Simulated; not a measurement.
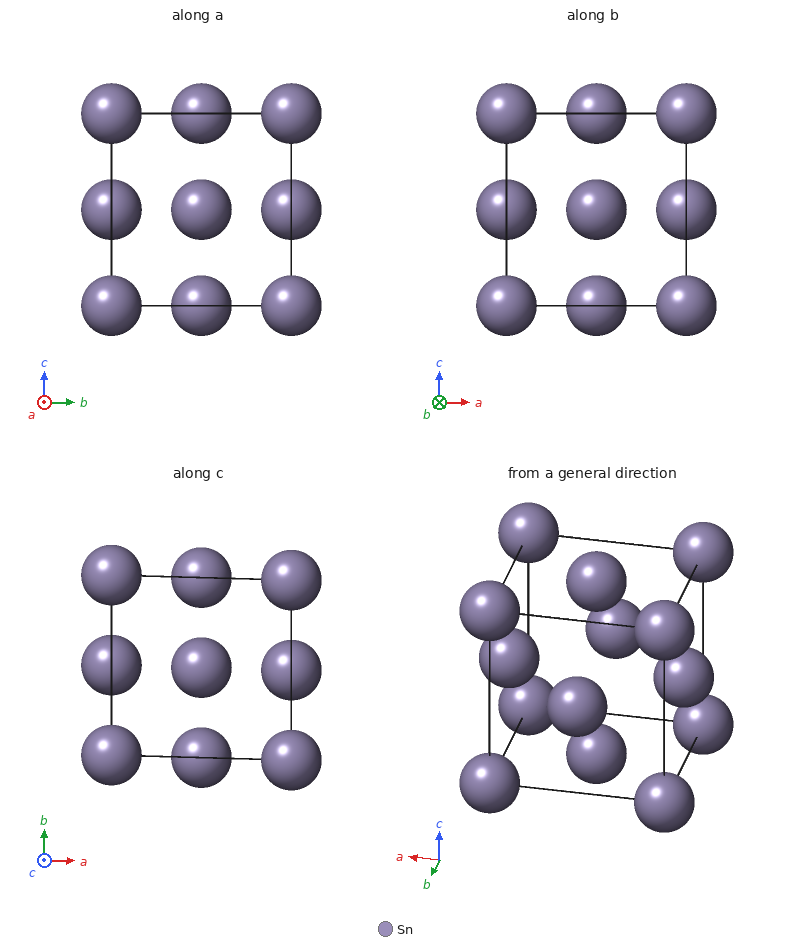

The figure gives a spheres-only picture of the atoms, viewed along the a axis, along the b axis, along the c axis and from a general direction. The edges of the drawn cell (a repeat of the simulation cell) are marked.

Cell constants: a = 4.56 Å, b = 4.56 Å, c = 4.86 Å, α = 90.00°, β = 90.00°, γ = 91.60°.

> How many atoms count towards one cell?

4 (tin), counting shared atoms by their share.

> Which ideal structure underlies this cell?

Strictly the space group is Immm (No. 71, within 0.01 Å). It is a distorted form of a face-centred cubic structure, space group Fm-3m (No. 225) within 0.45 Å: face-centred cubic (Cu type).

Source of the structure: a structure listed in the Materials Project. The cell was then strained or its atoms displaced on purpose. It went into a calculation with the program.

At this level of theory the cell isn't at rest (compressed, at 5 GPa), so its distances can differ from those at equilibrium, the more so the softer the solid.

Timing: the r2SCAN single point behind this took 18 s of wall time on one thread of Intel Xeon Platinum 8375C (Ice Lake), with a peak memory of 0.57 GiB. The host was shared, and the program was a development build.
